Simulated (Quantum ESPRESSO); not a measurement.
**A series of single points on Cu**

System: Cu (I4/mmm, 1 atom in the cell).
Method: Kohn-Sham DFT of a periodic cell, r2SCAN, SG15 PBE 1.2, no spin polarisation (Quantum ESPRESSO 7.5).

The 7 runs differ only in the geometry, by an even scaling of the cell at fixed fractional positions. The structure derives from a Materials Project entry.

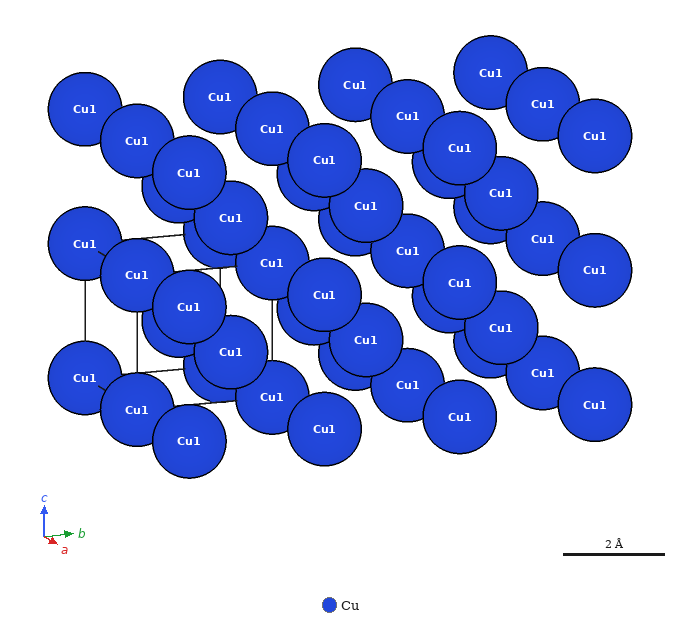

Figure 1. The structure of run 4 (spheres-only view of the cell 2 times as large as that of the calculation, set on its symmetry axes, repeated 2 × 3 × 2, seen slightly off an axis; atoms are numbered from 1 in the order of the input). An atom can appear more than once, as a periodic image.

### Input of run 4
```
&CONTROL
  calculation = 'scf'
  prefix = 'pwscf'
  outdir = './tmp'
  pseudo_dir = './pseudo'
  tstress = .true.
  disk_io = 'nowf'
/
&SYSTEM
  ibrav = 0
  nat = 1
  ntyp = 1
  ecutwfc = 88
  nbnd = 16
  input_dft = 'r2scan'
  occupations = 'smearing'
  smearing = 'fd'
  degauss = 0.00367493
  nosym = .true.
  nr1 = 32
  nr2 = 32
  nr3 = 32
/
&ELECTRONS
  conv_thr = 1d-08
  electron_maxstep = 120
  mixing_beta = 0.5
/
ATOMIC_SPECIES
Cu    63.5460 Cu_ONCV_PBE-1.2.upf
CELL_PARAMETERS angstrom
  -1.4427933200    1.4427933200    1.3760814500
   1.4427933200   -1.4427933200    1.3760814500
   1.4427933200    1.4427933200   -1.3760814500
ATOMIC_POSITIONS crystal
Cu     0.0000000000    0.0000000000    0.0000000000
K_POINTS automatic
8 8 8 0 0 0
```

Command:
```bash
OMP_NUM_THREADS=1 mpirun -n 2 pw.x -nk 2 -in pw.in > pw.out
```

Lattice vectors (Å) and fractional positions of run 4:
```
  -1.442793    1.442793    1.376081
   1.442793   -1.442793    1.376081
   1.442793    1.442793   -1.376081
Cu  0.000000  0.000000  0.000000
```

Run 6 differs from it as follows:
```diff
-  -1.4427933200    1.4427933200    1.3760814500
-   1.4427933200   -1.4427933200    1.3760814500
-   1.4427933200    1.4427933200   -1.3760814500
+  -1.4617796199    1.4617796199    1.3941898615
+   1.4617796199   -1.4617796199    1.3941898615
+   1.4617796199    1.4617796199   -1.3941898615
```

### Results, with one run withheld

```csv
run,volume per atom (Å³),"free energy per atom, from the lowest run given (meV)",pressure (GPa)
1,10.771,30.30,13.03
2,11.000,14.60,8.71
3,11.229,4.74,4.86
4,11.458,0.07,1.44
5,11.687,0.00,−1.59
6,11.916,?,?
7,12.146,11.69,−6.67
```

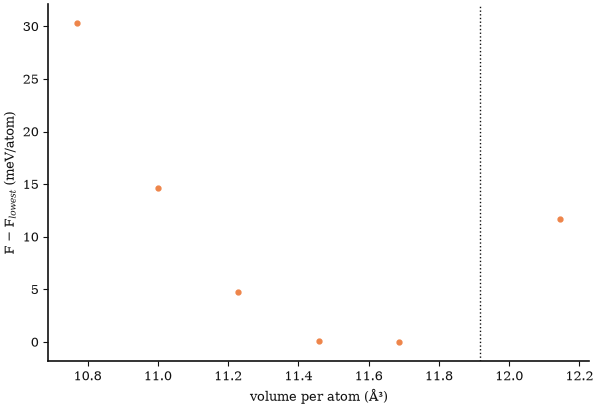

Figure 2. Free energy per atom of the runs given; the dotted line marks run 6.

Fit the runs given and predict run 6.

A cubic polynomial in V^(−2/3) (the Birch–Murnaghan form), fitted to the 6 runs given, misses them by under 0.01 meV per atom. With x = V^(−2/3) − 0.19780 Å⁻², it reads F = 1.3374 + 1559.1 x + 3.3152e+05 x² + 8.598e+05 x³ (meV per atom). At run 6 it gives 4.01 meV per atom, and the run itself gives 4.03. The slope of the fit gives a pressure −dF/dV of −4.13 GPa there, and the run prints −4.30 GPa. The two needn't agree exactly: the fit is approximate, and the printed stress is taken on a finite basis. The fit has its minimum at 11.575 Å³ per atom, where V d²F/dV² gives 153 GPa. Cell shape and fractional positions are held, so this is the stiffness under even scaling; the relaxed bulk modulus wasn't computed.

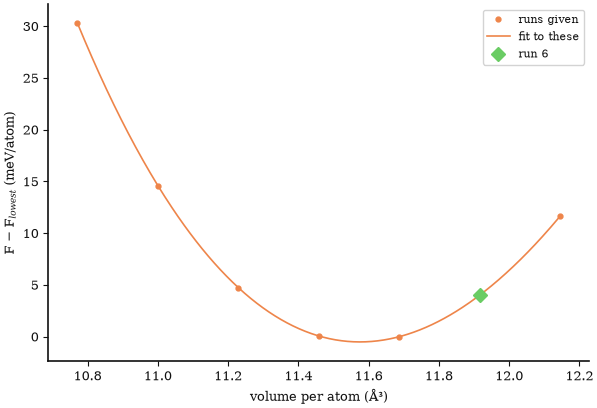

Figure 3. The fit and the withheld run.

### Some lines of the output (run 6)
```
[...]
     number of k points=   260  Fermi-Dirac smearing, width (Ry)=  0.0037
     total energy              =    -365.21320415 Ry
     total energy              =    -365.23887808 Ry
     total energy              =    -365.24150786 Ry
     total energy              =    -365.24188386 Ry
     total energy              =    -365.24200199 Ry
     total energy              =    -365.24200676 Ry
     total energy              =    -365.24200714 Ry
     total energy              =    -365.24200718 Ry
     the Fermi energy is    17.2444 ev
!    total energy              =    -365.24200719 Ry
     The total energy is F=E-TS. E is the sum of the following terms:
     Computing stress (Cartesian axis) and pressure
          total   stress  (Ry/bohr**3)                   (kbar)     P=      -42.99
```

Notes: Further notes kept with the run: potentials made for another functional. Points of doubt noted for this run: coarse mesh; potentials made for another functional.

Timing: 7 timed runs behind this (r2SCAN single point) took 53 to 66 s of wall time each (median 57 s), on 2 MPI ranks of Intel Xeon 6975P-C (Granite Rapids). The hosts were shared, so the times are rough.
